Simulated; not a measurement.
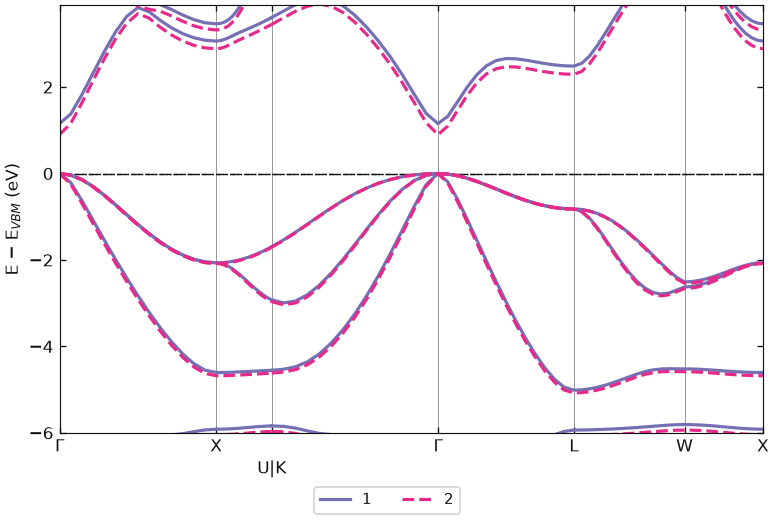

Band structures of ZnSe, space group F-43m (No. 216), 2 atoms in the cell, by two methods on the same cell. Each is counted from its own valence-band top.

**Which curve is which? The methods: LDA, PBE.**

1 is PBE; 2 is LDA. PBE gives a gap of 1.15 eV along the path and LDA gives a gap of 0.90 eV along the path.

Settings. PBE: DFT PBE, scalar-relativistic, plane waves, PAW, no spin polarisation, 8×8×8 k mesh, 420 eV cutoff. LDA: DFT LDA, scalar-relativistic, plane waves, PAW, no spin polarisation, 8×8×8 k mesh, 420 eV cutoff.

Time and hardware: of two timed runs behind this (inputs of 2 atoms), the shorter took 25 s of wall time and the longer 29 s, on one thread of Arm Neoverse V1. The hosts were shared with other jobs. The program was a development build.
